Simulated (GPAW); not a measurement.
# CdSe (F-43m) in GPAW: further runs

The runs below take CdSe through dielectric tensor, with PBE.

Program: GPAW 26.7.0. These are calculated values, not measurements. Logs are shortened: lines on timing, memory, paths and dates and some standing lists are left out, and cuts for length are marked. The log counts tension as positive stress, the text compression.

## Step 1: The crystal as given

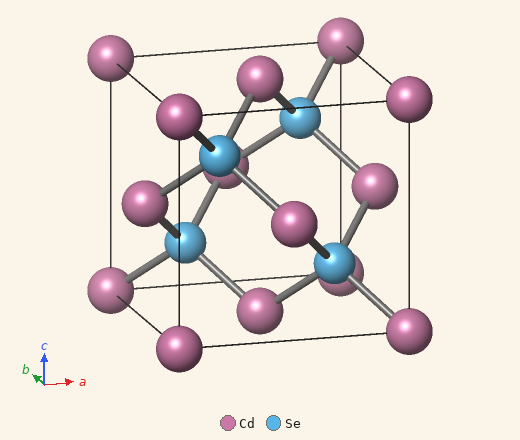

The structure, seen slightly off an axis (cadmium pink, selenium blue).

Measurements of this composition are mostly on another form, of space group No. 186.

## Step 2: Dielectric tensor, PBE

Input file run.py:

```python
import numpy as np
from ase import Atoms
from ase.dft.bandgap import bandgap
from ase.io import write
from gpaw import GPAW, PW
from gpaw.response.df import DielectricFunction

atoms = Atoms(['Cd', 'Se'],
              cell=[[0.0, 3.0496647307, 3.0496647307],
                    [3.0496647307, 0.0, 3.0496647307],
                    [3.0496647307, 3.0496647307, 0.0]],
              scaled_positions=[[0.0, 0.0, 0.0],
                                [0.25, 0.25, 0.25]],
              pbc=True)

calc = GPAW(mode=PW(400),
            xc='PBE',
            kpts={'size': (6, 6, 6), 'gamma': True},
            occupations={'name': 'fermi-dirac', 'width': 0.001},
            nbands=18,
            convergence={'density': 1e-06},
            maxiter=150,
            txt='gpaw.txt')
atoms.calc = calc
energy = atoms.get_potential_energy()
calc.write('gs.gpw')
write('result.traj', atoms)
print(f'Energy: {energy:.6f} eV')
print('Fermi level:', round(calc.get_fermi_level(), 4), 'eV')
print(f'Gap: {bandgap(calc)[0]:.4f} eV, direct: {bandgap(calc, direct=True)[0]:.4f} eV')

for size in [(19, 19, 19)]:
    name = 'x'.join(str(n) for n in size)
    dense = calc.fixed_density(kpts={'size': size, 'gamma': True},
                               nbands=35, convergence={'bands': 29, 'eigenstates': 1e-7},
                               update_fermi_level=True, txt=f'dense-{name}.txt')
    dense.write(f'{name}.gpw', mode='all')
    df = DielectricFunction(f'{name}.gpw', frequencies=np.array([0.0]), hilbert=False, eta=0.001,
                            ecut=80, nbands=29, intraband=False, txt=f'df-{name}.txt')
    for xc in ['RPA']:
        for direction in ['x', 'y', 'z', [0, 1, 1], [1, 0, 1], [1, 1, 0]]:
            e0, e = df.get_macroscopic_dielectric_constant(xc=xc, direction=direction)
            print(f'{name} {xc} {direction}: {e0:.4f} without, {e:.4f} with local fields')
```

Potentials or basis: GPAW PAW data sets (gpaw-data 1.2.1), pw.

Command:

```console
$ OMP_NUM_THREADS=1 python run.py
```

gpaw.txt:

```text
__  _  _
 | _ |_)|_||  |
 |__||  | ||/\| - 26.7.0

Input parameters:
  mode=PW(ecut=400.0),
  convergence={'density': 1e-06},
  kpts=MonkhorstPack(size=(6, 6, 6), gamma=True),
  maxiter=150,
  nbands=18,
  occupations=Occupations(name='fermi-dirac', width=0.001),
  xc=XC(name='PBE')

Diagonalizing LCAO Hamiltonian
Converting LCAO to pw mode

            Se

       Cd

Atoms  # Å, Bohr magnetons
|   | symbol |        x |        y |        z |    initial magnetic moments |
|---|--------|----------|----------|----------|-----------------------------|
| 0 |     Cd | 0.000000 | 0.000000 | 0.000000 | ( 0.0000,  0.0000,  0.0000) |
| 1 |     Se | 1.524832 | 1.524832 | 1.524832 | ( 0.0000,  0.0000,  0.0000) |

Unit cell  # Å
| periodic |        x |        y |        z |  lengths |    angles |
|----------|----------|----------|----------|----------|-----------|
|      yes | 0.000000 | 3.049665 | 3.049665 | 4.312877 | 60.000000 |
|      yes | 3.049665 | 0.000000 | 3.049665 | 4.312877 | 60.000000 |
|      yes | 3.049665 | 3.049665 | 0.000000 | 4.312877 | 60.000000 |

Number of symmetries: 24
Symmetry operations  # r_c * U_cc + t_c -> r_c
|    | kind |            matrix            |
|----|------|------------------------------|
|  0 |  E   |  1, 0, 0,  0, 1, 0,  0, 0, 1 |
|  1 |  σ   |  1, 0, 0,  0, 0, 1,  0, 1, 0 |
|  2 |  σ   |  1, 0,-1,  0, 1,-1,  0, 0,-1 |
|  3 |  C3  |  1, 0,-1,  0, 0,-1,  0, 1,-1 |
|  4 |  C3  |  1,-1, 0,  0,-1, 1,  0,-1, 0 |
|  5 |  σ   |  1,-1, 0,  0,-1, 0,  0,-1, 1 |
|  6 |  σ   |  0, 1, 0,  1, 0, 0,  0, 0, 1 |
|  7 |  C3  |  0, 1, 0,  0, 0, 1,  1, 0, 0 |
|  8 |  C2  |  0, 1,-1,  1, 0,-1,  0, 0,-1 |
|  9 |  S4  |  0, 1,-1,  0, 0,-1,  1, 0,-1 |
| 10 |  C3  |  0, 0, 1,  1, 0, 0,  0, 1, 0 |
| 11 |  σ   |  0, 0, 1,  0, 1, 0,  1, 0, 0 |
| 12 |  S4  |  0, 0,-1,  1, 0,-1,  0, 1,-1 |
| 13 |  C3  |  0, 0,-1,  0, 1,-1,  1, 0,-1 |
| 14 |  S4  |  0,-1, 1,  1,-1, 0,  0,-1, 0 |
| 15 |  C2  |  0,-1, 1,  0,-1, 0,  1,-1, 0 |
| 16 |  C3  |  0,-1, 0,  1,-1, 0,  0,-1, 1 |
| 17 |  S4  |  0,-1, 0,  0,-1, 1,  1,-1, 0 |
| 18 |  S4  | -1, 1, 0, -1, 0, 1, -1, 0, 0 |
| 19 |  C3  | -1, 1, 0, -1, 0, 0, -1, 0, 1 |
| 20 |  C3  | -1, 0, 1, -1, 1, 0, -1, 0, 0 |
| 21 |  S4  | -1, 0, 1, -1, 0, 0, -1, 1, 0 |
| 22 |  σ   | -1, 0, 0, -1, 1, 0, -1, 0, 1 |
| 23 |  C2  | -1, 0, 0, -1, 0, 1, -1, 1, 0 |

BZ-sampling:
  Number of BZ points: 216
  Number of IBZ points: 16

  Monkhorst-Pack size: [6, 6, 6]
  Monkhorst-Pack shift: [0.08333333333333333, 0.08333333333333333, 0.08333333333333333]

K-points  # in reciprocal-cell coordinates
|     |                                coordinates |     weight |
|-----|--------------------------------------------|------------|
|   0 | (  0.00000000,   0.00000000,   0.00000000) | 0.00462963 |
|   1 | (  0.16666667,   0.16666667,   0.00000000) | 0.02777778 |
|   2 | (  0.16666667,   0.16666667,   0.16666667) | 0.03703704 |
|   3 | (  0.33333333,   0.16666667,   0.16666667) | 0.05555556 |
|   4 | (  0.33333333,   0.33333333,  -0.33333333) | 0.05555556 |
|   5 | (  0.33333333,   0.33333333,   0.00000000) | 0.02777778 |
|   6 | (  0.33333333,   0.33333333,   0.16666667) | 0.11111111 |
|   7 | (  0.33333333,   0.33333333,   0.33333333) | 0.03703704 |
|   8 | (  0.50000000,   0.33333333,  -0.33333333) | 0.11111111 |
|   9 | (  0.50000000,   0.33333333,  -0.16666667) | 0.05555556 |
| ... |                                            |            |
|  15 | (  0.50000000,   0.50000000,   0.50000000) | 0.01851852 |

Plane wave coefficients: 1056
Cutoff: 400.0 eV

Spin-components: 1 (collinear spins)
Bands:           18
Projectors:      11
Spin-degeneracy: 2
Datatype:        complex128

Parallelization:
  kpt:    1
  domain: 1
  band:   1

Density:
  Valence electrons: 18.0
  Components: 1
  Grid points: [20 20 20]
  Charge: 0.0  # |e|

Potential:
  Grid points: [20 20 20]

species:
  Cd:
    name:    Cadmium
    Z:       48.0
    valence: 12
    core:    36
    charge:  0.0  # [|e|]
    compensation charges:
      type: gauss
      rc: 0.38  # [Å]
      lmax: 2
    cutoffs:
      filter: 2.12  # [Å]
      core: 2.62  # [Å]
    projectors
    | kind |    occ | energy [eV] | rcut [Å] |
    |------|--------|-------------|----------|
    |   5s |  2.000 |      -5.655 |    1.191 |
    |   5p |  0.000 |      -1.186 |    1.228 |
    |   4d | 10.000 |     -11.739 |    1.164 |
    |    s |        |      21.556 |    1.191 |
    |    p |        |      26.026 |    1.228 |
    |    d |        |      15.473 |    1.164 |

    Using partial waves for Cd as LCAO basis

  Se:
    name:    Selenium
    Z:       34.0
    valence: 6
    core:    28
    charge:  0.0  # [|e|]
    compensation charges:
      type: gauss
      rc: 0.27  # [Å]
      lmax: 2
    cutoffs:
      filter: 1.77  # [Å]
      core: 2.67  # [Å]
    projectors
    | kind |    occ | energy [eV] | rcut [Å] |
    |------|--------|-------------|----------|
    |   4s |  2.000 |     -17.277 |    0.847 |
    |   4p |  4.000 |      -6.512 |    1.005 |
    |    s |        |       9.935 |    0.847 |
    |    p |        |      20.699 |    1.005 |
    |    d |        |       0.000 |    0.847 |

    Using partial waves for Se as LCAO basis

Reference energy: -218276.650467  # eV

eigensolver:
  PPCG
  Converge bands: occupied
  niter=2

density mixing:
  MSR1-Mixer
  Pratt-step length: 0.05
  Maximum mixing coefficient: 0.75
  Old densities: 10
  SVD Regularization: 0.005
  Good broyden scale: 1.0
  Trust region scale: 1.0
  Backstep threshold: 4.0
  History deletion threshold: 6.0
  Fourier metric: weight=20.0, sigma=0.015

occupation numbers:
  Fermi-Dirac:
    width: 0.0010  # eV

poisson solver:
  ecut: 3200.0  # eV

xc functional:
  name: PBE with 2 nearest neighbor stencil

convergence criteria:
- Maximum integral of absolute [dens]ity change: 1e-06 electrons / valence electron
- Maximum [total energy] change in last 3 cyles: 0.0005 eV / valence electron
- Maximum integral of absolute [eigenst]ate change: 4e-08 eV^2 / valence electron
maximum number of iterations: 150

SCF iterations
|iter     | |      energy | eigst |  dens |
|---------|-|-------------|-------|-------|
|iter:   1| |   -5.920225 | -0.73 |       |
|iter:   2| |   -5.842297 | -2.63 | -1.17 |
|iter:   3| |   -5.563567 | -1.68 | -1.21 |
|iter:   4| |   -5.562347 | -3.53 | -1.80 |
|iter:   5| |   -5.562018c| -3.97 | -2.25 |
|iter:   6| |   -5.562042c| -5.42 | -3.01 |
|iter:   7| |   -5.562045c| -6.72 | -3.54 |
|iter:   8| |   -5.562045c| -7.50c| -4.61 |
|iter:   9| |   -5.562045c| -7.86c| -5.04 |
|iter:  10| |   -5.562045c| -8.38c| -5.88 |
|iter:  11| |   -5.562045c| -8.83c| -6.34c|

Converged in 11 steps
Energy contributions relative to reference atoms: (reference = -218276.650467)

Energy contributions:
  Kinetic:          20.211476
  Coulomb:         -18.290867
  Zero:              0.115627
  External:          0.000000
  Xc:               -7.598281
  Entropy:          -0.000000
  Spinorbit:         0.000000
  ----------------------------
  Free energy:      -5.562045
  Extrapolated:     -5.562045

dipole moment: (-23.329717, -23.329717, -23.329717)  # |e|*Ang

Fermi level: 3.593
Eigenvalues  # (at kpt = [0.000, 0.000, 0.000])
| band index |      eig [eV] | occ [0-2] |
|------------|---------------|-----------|
|          0 |        -8.997 |     2.000 |
|          1 |        -4.311 |     2.000 |
|          2 |        -4.311 |     2.000 |
|          3 |        -4.311 |     2.000 |
|          4 |        -3.940 |     2.000 |
|          5 |        -3.940 |     2.000 |
[... 10 lines left out ...]
|         16 |        15.605 |     0.000 |
|         17 |        15.605 |     0.000 |

Gap: 0.581 eV
Transition (v -> c):
  (s=0, k=0, n=8, [0.00, 0.00, 0.00]) -> (s=0, k=0, n=9, [0.00, 0.00, 0.00])
No difference between direct/indirect transitions
# Writing to gs.gpw (mode='')
```

Wall time 93 s (1 thread of AMD EPYC 7B13 (Zen 3), shared host); peak memory 0.46 GiB.

Results:

```yaml
Free_energy: -5.5620 eV
Band_gap_on_the_k_mesh: 0.58 eV, direct
Electronic_dielectric_tensor_diagonal: 7.43
```

Electronic dielectric tensor:
```
7.43 0.00 0.00
0.00 7.43 0.00
0.00 0.00 7.43
```

Caveat: the gap is small at this level, which inflates the dielectric constant; the long-wavelength limit can be off by several per cent where d states take part; an odd mesh through Γ misses points on the zone boundary, where band edges often lie. PBE gaps usually lie below the measured ones, often by a third to a half.

## Step 3: Dielectric tensor, PBE

This run uses another cell than the first one, of 28.94 Å³/atom, 1.020 times its volume.

Changes to run.py since step 2:

```diff
@@ -8,5 +8,5 @@
 atoms = Atoms(['Cd', 'Se'],
-              cell=[[0.0, 3.0496647307, 3.0496647307],
-                    [3.0496647307, 0.0, 3.0496647307],
-                    [3.0496647307, 3.0496647307, 0.0]],
+              cell=[[0.0, 3.0702711986, 3.0702711986],
+                    [3.0702711986, 0.0, 3.0702711986],
+                    [3.0702711986, 3.0702711986, 0.0]],
               scaled_positions=[[0.0, 0.0, 0.0],
```

Potentials or basis: GPAW PAW data sets (gpaw-data 1.2.1), pw.

Command:

```console
$ OMP_NUM_THREADS=1 python run.py
```

gpaw.txt:

```text
__  _  _
 | _ |_)|_||  |
 |__||  | ||/\| - 26.7.0

Input parameters:
  mode=PW(ecut=400.0),
  convergence={'density': 1e-06},
  kpts=MonkhorstPack(size=(6, 6, 6), gamma=True),
  maxiter=150,
  nbands=18,
  occupations=Occupations(name='fermi-dirac', width=0.001),
  xc=XC(name='PBE')

Diagonalizing LCAO Hamiltonian
Converting LCAO to pw mode

            Se

       Cd

Atoms  # Å, Bohr magnetons
|   | symbol |        x |        y |        z |    initial magnetic moments |
|---|--------|----------|----------|----------|-----------------------------|
| 0 |     Cd | 0.000000 | 0.000000 | 0.000000 | ( 0.0000,  0.0000,  0.0000) |
| 1 |     Se | 1.535136 | 1.535136 | 1.535136 | ( 0.0000,  0.0000,  0.0000) |

Unit cell  # Å
| periodic |        x |        y |        z |  lengths |    angles |
|----------|----------|----------|----------|----------|-----------|
|      yes | 0.000000 | 3.070271 | 3.070271 | 4.342019 | 60.000000 |
|      yes | 3.070271 | 0.000000 | 3.070271 | 4.342019 | 60.000000 |
|      yes | 3.070271 | 3.070271 | 0.000000 | 4.342019 | 60.000000 |

Number of symmetries: 24
Symmetry operations  # r_c * U_cc + t_c -> r_c
|    | kind |            matrix            |
|----|------|------------------------------|
|  0 |  E   |  1, 0, 0,  0, 1, 0,  0, 0, 1 |
|  1 |  σ   |  1, 0, 0,  0, 0, 1,  0, 1, 0 |
|  2 |  σ   |  1, 0,-1,  0, 1,-1,  0, 0,-1 |
|  3 |  C3  |  1, 0,-1,  0, 0,-1,  0, 1,-1 |
|  4 |  C3  |  1,-1, 0,  0,-1, 1,  0,-1, 0 |
|  5 |  σ   |  1,-1, 0,  0,-1, 0,  0,-1, 1 |
|  6 |  σ   |  0, 1, 0,  1, 0, 0,  0, 0, 1 |
|  7 |  C3  |  0, 1, 0,  0, 0, 1,  1, 0, 0 |
|  8 |  C2  |  0, 1,-1,  1, 0,-1,  0, 0,-1 |
|  9 |  S4  |  0, 1,-1,  0, 0,-1,  1, 0,-1 |
| 10 |  C3  |  0, 0, 1,  1, 0, 0,  0, 1, 0 |
| 11 |  σ   |  0, 0, 1,  0, 1, 0,  1, 0, 0 |
| 12 |  S4  |  0, 0,-1,  1, 0,-1,  0, 1,-1 |
| 13 |  C3  |  0, 0,-1,  0, 1,-1,  1, 0,-1 |
| 14 |  S4  |  0,-1, 1,  1,-1, 0,  0,-1, 0 |
| 15 |  C2  |  0,-1, 1,  0,-1, 0,  1,-1, 0 |
| 16 |  C3  |  0,-1, 0,  1,-1, 0,  0,-1, 1 |
| 17 |  S4  |  0,-1, 0,  0,-1, 1,  1,-1, 0 |
| 18 |  S4  | -1, 1, 0, -1, 0, 1, -1, 0, 0 |
| 19 |  C3  | -1, 1, 0, -1, 0, 0, -1, 0, 1 |
| 20 |  C3  | -1, 0, 1, -1, 1, 0, -1, 0, 0 |
| 21 |  S4  | -1, 0, 1, -1, 0, 0, -1, 1, 0 |
| 22 |  σ   | -1, 0, 0, -1, 1, 0, -1, 0, 1 |
| 23 |  C2  | -1, 0, 0, -1, 0, 1, -1, 1, 0 |

BZ-sampling:
  Number of BZ points: 216
  Number of IBZ points: 16

  Monkhorst-Pack size: [6, 6, 6]
  Monkhorst-Pack shift: [0.08333333333333333, 0.08333333333333333, 0.08333333333333333]

K-points  # in reciprocal-cell coordinates
|     |                                coordinates |     weight |
|-----|--------------------------------------------|------------|
|   0 | (  0.00000000,   0.00000000,   0.00000000) | 0.00462963 |
|   1 | (  0.16666667,   0.16666667,   0.00000000) | 0.02777778 |
|   2 | (  0.16666667,   0.16666667,   0.16666667) | 0.03703704 |
|   3 | (  0.33333333,   0.16666667,   0.16666667) | 0.05555556 |
|   4 | (  0.33333333,   0.33333333,  -0.33333333) | 0.05555556 |
|   5 | (  0.33333333,   0.33333333,   0.00000000) | 0.02777778 |
|   6 | (  0.33333333,   0.33333333,   0.16666667) | 0.11111111 |
|   7 | (  0.33333333,   0.33333333,   0.33333333) | 0.03703704 |
|   8 | (  0.50000000,   0.33333333,  -0.33333333) | 0.11111111 |
|   9 | (  0.50000000,   0.33333333,  -0.16666667) | 0.05555556 |
| ... |                                            |            |
|  15 | (  0.50000000,   0.50000000,   0.50000000) | 0.01851852 |

Plane wave coefficients: 1067
Cutoff: 400.0 eV

Spin-components: 1 (collinear spins)
Bands:           18
Projectors:      11
Spin-degeneracy: 2
Datatype:        complex128

Parallelization:
  kpt:    1
  domain: 1
  band:   1

Density:
  Valence electrons: 18.0
  Components: 1
  Grid points: [21 21 21]
  Charge: 0.0  # |e|

Potential:
  Grid points: [21 21 21]

species:
  Cd:
    name:    Cadmium
    Z:       48.0
    valence: 12
    core:    36
    charge:  0.0  # [|e|]
    compensation charges:
      type: gauss
      rc: 0.38  # [Å]
      lmax: 2
    cutoffs:
      filter: 2.12  # [Å]
      core: 2.62  # [Å]
    projectors
    | kind |    occ | energy [eV] | rcut [Å] |
    |------|--------|-------------|----------|
    |   5s |  2.000 |      -5.655 |    1.191 |
    |   5p |  0.000 |      -1.186 |    1.228 |
    |   4d | 10.000 |     -11.739 |    1.164 |
    |    s |        |      21.556 |    1.191 |
    |    p |        |      26.026 |    1.228 |
    |    d |        |      15.473 |    1.164 |

    Using partial waves for Cd as LCAO basis

  Se:
    name:    Selenium
    Z:       34.0
    valence: 6
    core:    28
    charge:  0.0  # [|e|]
    compensation charges:
      type: gauss
      rc: 0.27  # [Å]
      lmax: 2
    cutoffs:
      filter: 1.77  # [Å]
      core: 2.67  # [Å]
    projectors
    | kind |    occ | energy [eV] | rcut [Å] |
    |------|--------|-------------|----------|
    |   4s |  2.000 |     -17.277 |    0.847 |
    |   4p |  4.000 |      -6.512 |    1.005 |
    |    s |        |       9.935 |    0.847 |
    |    p |        |      20.699 |    1.005 |
    |    d |        |       0.000 |    0.847 |

    Using partial waves for Se as LCAO basis

Reference energy: -218276.650467  # eV

eigensolver:
  PPCG
  Converge bands: occupied
  niter=2

density mixing:
  MSR1-Mixer
  Pratt-step length: 0.05
  Maximum mixing coefficient: 0.75
  Old densities: 10
  SVD Regularization: 0.005
  Good broyden scale: 1.0
  Trust region scale: 1.0
  Backstep threshold: 4.0
  History deletion threshold: 6.0
  Fourier metric: weight=20.0, sigma=0.015

occupation numbers:
  Fermi-Dirac:
    width: 0.0010  # eV

poisson solver:
  ecut: 3200.0  # eV

xc functional:
  name: PBE with 2 nearest neighbor stencil

convergence criteria:
- Maximum integral of absolute [dens]ity change: 1e-06 electrons / valence electron
- Maximum [total energy] change in last 3 cyles: 0.0005 eV / valence electron
- Maximum integral of absolute [eigenst]ate change: 4e-08 eV^2 / valence electron
maximum number of iterations: 150

SCF iterations
|iter     | |      energy | eigst |  dens |
|---------|-|-------------|-------|-------|
|iter:   1| |   -5.935936 | -0.75 |       |
|iter:   2| |   -5.856634 | -2.63 | -1.17 |
|iter:   3| |   -5.575345 | -1.68 | -1.21 |
|iter:   4| |   -5.574200 | -3.54 | -1.80 |
|iter:   5| |   -5.573886c| -3.97 | -2.25 |
|iter:   6| |   -5.573909c| -5.44 | -3.03 |
|iter:   7| |   -5.573912c| -6.71 | -3.53 |
|iter:   8| |   -5.573912c| -7.57c| -4.60 |
|iter:   9| |   -5.573912c| -7.92c| -5.02 |
|iter:  10| |   -5.573912c| -8.48c| -5.92 |
|iter:  11| |   -5.573912c| -8.89c| -6.34c|

Converged in 11 steps
Energy contributions relative to reference atoms: (reference = -218276.650467)

Energy contributions:
  Kinetic:          18.782176
  Coulomb:         -17.130628
  Zero:              0.114824
  External:          0.000000
  Xc:               -7.340284
  Entropy:          -0.000000
  Spinorbit:         0.000000
  ----------------------------
  Free energy:      -5.573912
  Extrapolated:     -5.573912

dipole moment: (-23.414715, -23.414715, -23.414715)  # |e|*Ang

Fermi level: 3.363
Eigenvalues  # (at kpt = [0.000, 0.000, 0.000])
| band index |      eig [eV] | occ [0-2] |
|------------|---------------|-----------|
|          0 |        -9.098 |     2.000 |
|          1 |        -4.461 |     2.000 |
|          2 |        -4.461 |     2.000 |
|          3 |        -4.461 |     2.000 |
|          4 |        -4.110 |     2.000 |
|          5 |        -4.110 |     2.000 |
[... 10 lines left out ...]
|         16 |        15.355 |     0.000 |
|         17 |        15.355 |     0.000 |

Gap: 0.540 eV
Transition (v -> c):
  (s=0, k=0, n=8, [0.00, 0.00, 0.00]) -> (s=0, k=0, n=9, [0.00, 0.00, 0.00])
No difference between direct/indirect transitions
# Writing to gs.gpw (mode='')
```

It took 2.6 min on 1 thread of AMD EPYC 7B13 (Zen 3), shared host; peak memory 0.46 GiB.

Results:

| Property | Result |
| --- | --- |
| Free energy | -5.5739 eV |
| Band gap on the k mesh | 0.54 eV, direct |
| Electronic dielectric tensor (diagonal) | 7.56 |

Electronic dielectric tensor:
```
7.56 0.00 0.00
0.00 7.56 0.00
0.00 0.00 7.56
```

Caveat: the gap is small at this level, which inflates the dielectric constant; the long-wavelength limit can be off by several per cent where d states take part; an odd mesh through Γ misses points on the zone boundary, where band edges often lie. A hybrid or GW would open this gap; PBE tends to underestimate it.
